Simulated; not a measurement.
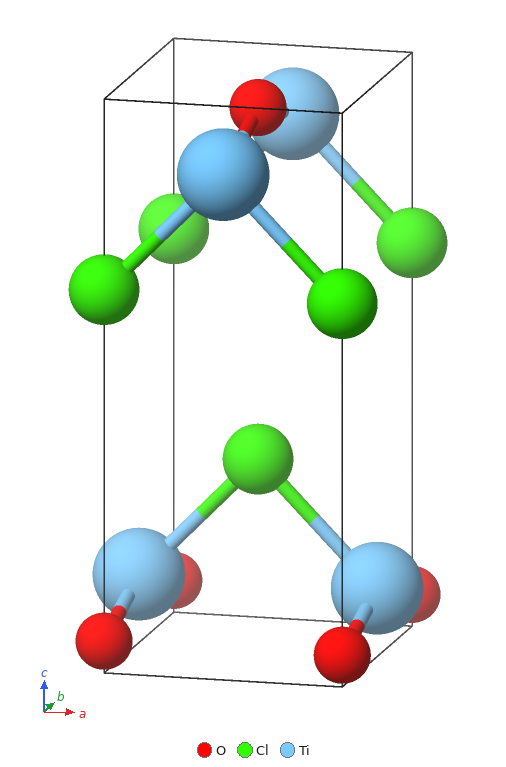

A ball-and-stick rendering, viewed from a general direction. The edges of the conventional unit cell are marked.

The box has a = 3.377 Å, b = 3.804 Å, c = 8.084 Å, α = 90.00°, β = 90.00°, γ = 90.00°.

Q: Formula?

A: TiClO. The cell holds 2 Ti, 2 Cl, 2 O, counting shared atoms by their share.

Q: What space-group symmetry does the structure have?

A: Pmmn (No. 59), with O on 2a, Cl on 2a and Ti on 2b.

Q: What lies around Cl?

A: Each Cl has two Ti in a bent arrangement at about 2.4 Å.

Q: Describe the bonded network.

A: The contacts within bonding distance build TiClO layers parallel to (001).

Where the cell comes from: a structure as deposited in the Crystallography Open Database, scaled to 101.5 % of the listed volume. No relaxation was applied. A calculation with the program used it as input.

Timing: the run behind this (12 atoms in its input) took 2.2 min on 2 threads (processor not recorded). The program was a development build.
